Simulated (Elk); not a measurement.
**Sb: 6 runs along one coordinate**

System: Sb (I4/mmm, 1 atom in the cell).
Method: Kohn-Sham DFT of a periodic cell, PBEsol, APW+lo converged, no spin polarisation (Elk 11.2.3 (patched build)).

The 6 runs differ only in the geometry, by an even scaling of the cell at fixed fractional positions. The structure derives from a Materials Project entry.

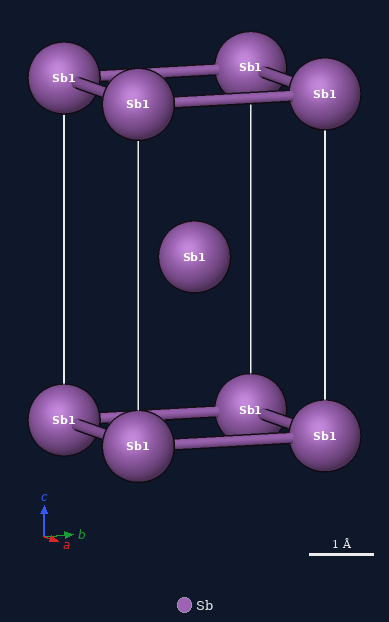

Figure 1. The structure of run 4 (ball-and-stick view of the cell 2 times as large as that of the calculation, set on its symmetry axes, seen slightly off an axis; atoms are numbered from 1 in the order of the input). An atom can appear more than once, as a periodic image.

## Input file (elk.in) of run 4
```
tasks
  0

xctype
  22

rgkmax
  10.0

gmaxvr
  20.0

lmaxapw
  10

lmaxo
  10

nrmtscf
  1.5

nxlo
  2

lorbcnd
  .true.

nempty
  8

epspot
  1e-06

epsengy
  1e-05

maxscl
  120

stype
  3

swidth
  0.001837466

tforce
  .true.

sppath
  './'

avec
  -2.99895973996 2.99895973996 5.15876110243
  2.99895973996 -2.99895973996 5.15876110243
  2.99895973996 2.99895973996 -5.15876110243

atoms
  1
  'Sb.in'
  1
  0.0000000000 0.0000000000 0.0000000000   0.000 0.000 0.000

ngridk
  12 12 12
```

## Species file Sb.in of run 4
```
 'Sb'                                       : spsymb
 'antimony'                                 : spname
  -51.0000                                  : spzn
   221954.9021                              : spmass
  0.280056E-06    2.6000    44.3358    600    : rminsp, rmt, rmaxsp, nrmt
  17                                        : nstsp
   1   0   1   2.00000  T                   : nsp, lsp, ksp, occsp, spcore
   2   0   1   2.00000  T
   2   1   1   2.00000  T
   2   1   2   4.00000  T
   3   0   1   2.00000  T
   3   1   1   2.00000  T
   3   1   2   4.00000  T
   3   2   2   4.00000  T
   3   2   3   6.00000  T
   4   0   1   2.00000  T
   4   1   1   2.00000  T
   4   1   2   4.00000  T
   4   2   2   4.00000  F
   4   2   3   6.00000  F
   5   0   1   2.00000  F
   5   1   1   1.00000  F
   5   1   2   2.00000  F
   1                                        : apword
    0.1500   0  F                           : apwe0, apwdm, apwve
   0                                        : nlx
   5                                        : nlorb
   0   2                                    : lorbl, lorbord
    0.1500   0  F                           : lorbe0, lorbdm, lorbve
    0.1500   1  F
   1   2                                    : lorbl, lorbord
    0.1500   0  F                           : lorbe0, lorbdm, lorbve
    0.1500   1  F
   2   2                                    : lorbl, lorbord
    0.1500   0  F                           : lorbe0, lorbdm, lorbve
    0.1500   1  F
   2   2                                    : lorbl, lorbord
    0.1500   0  F                           : lorbe0, lorbdm, lorbve
   -1.2137   0  T
   0   2                                    : lorbl, lorbord
    0.1500   0  F                           : lorbe0, lorbdm, lorbve
   -0.4804   0  T
```

Command:
```bash
OMP_NUM_THREADS=2 elk
```

Lattice vectors (Å) and fractional positions of run 4:
```
  -1.586981    1.586981    2.729899
   1.586981   -1.586981    2.729899
   1.586981    1.586981   -2.729899
Sb  0.000000  0.000000  0.000000
```

Run 2 has the same physical settings and fractional positions; its lattice vectors (Å) are:
```
  -1.555233    1.555233    2.675286
   1.555233   -1.555233    2.675286
   1.555233    1.555233   -2.675286
```

## Results, with one run withheld

| run | volume per atom (Å³) | free energy per atom, from the lowest run given (meV) |
| --- | --- | --- |
| 1 | 25.344 | 10.60 |
| 2 | 25.883 | ? |
| 3 | 26.423 | 0.00 |
| 4 | 27.501 | 8.27 |
| 5 | 28.040 | 18.19 |
| 6 | 28.580 | 31.48 |

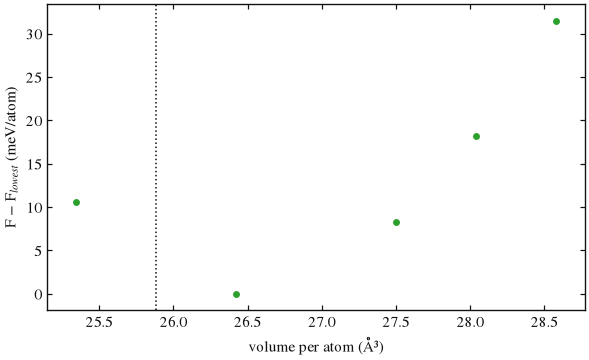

Figure 2. Free energy per atom of the runs given; the dotted line marks run 2.

What should run 2 give?

A cubic polynomial in V^(−2/3) (the Birch–Murnaghan form), fitted to the 5 runs given, misses them by at most 0.01 meV per atom. With x = V^(−2/3) − 0.11074 Å⁻², it reads F = 3.6153 − 3772 x + 9.7723e+05 x² + 3.1187e+06 x³ (meV per atom). At run 2 it gives 2.66 meV per atom, and the run itself gives 2.69. The fit has its minimum at 26.448 Å³ per atom, where V d²F/dV² gives 68 GPa. Cell shape and fractional positions are held, so this is the stiffness under even scaling; the relaxed bulk modulus wasn't computed.

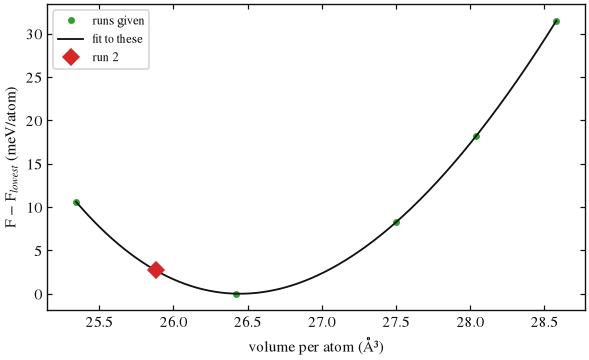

Figure 3. The fit and the withheld run.

## End of the output (run 2)
```
[...]
 exchange                    :     -164.78318516858
 correlation                 :     -3.1269237436044
 electron entropic           :    -0.19728459595293E-03
 total energy                :     -6480.8245761668



Charges :
 core                        :    36.00000000
 valence                     :    15.00000000
 interstitial                :    2.079153807
 muffin-tins (core leakage)
  species : 1 (Sb)
   atom 1                    :    48.92084619     (  0.7858805209E-03)
 total in muffin-tins        :    48.92084619
 total calculated charge     :    50.99921526
 total charge                :    51.00000000
 error                       :   0.7847422057E-03

┌──────────────────────────────┐
│ Self-consistent loop stopped │
└──────────────────────────────┘

Warning : core states of species 1 leak from the muffin-tin :   0.7858805209E-03

Wrote STATE.OUT

Warning : forces can be off the total's slope at a low rgkmax or by a GGA

Forces :
 species :    1 (Sb)
  atom :    1
   Hellmann-Feynman          :     0.00000000    0.00000000    0.00000000
   IBS                       :     0.00000000    0.00000000   -0.00000000
   total force               :     0.00000000    0.00000000    0.00000000
   total magnitude           :     0.00000000
```

The program warns: core states of species 1 leak from the muffin-tin; forces can be off the total's slope: 2 to 8 per cent in diamond at rgkmax 7 and under, 4e-4 Ha/bohr in iron by PBE: check them with a larger rgkmax.

Timing: 6 timed runs behind this (PBEsol equation of state) took 44 to 48 s of wall time each (median 47 s), on 2 threads of Arm Neoverse V2. The hosts were shared with other jobs, which can slow a run.
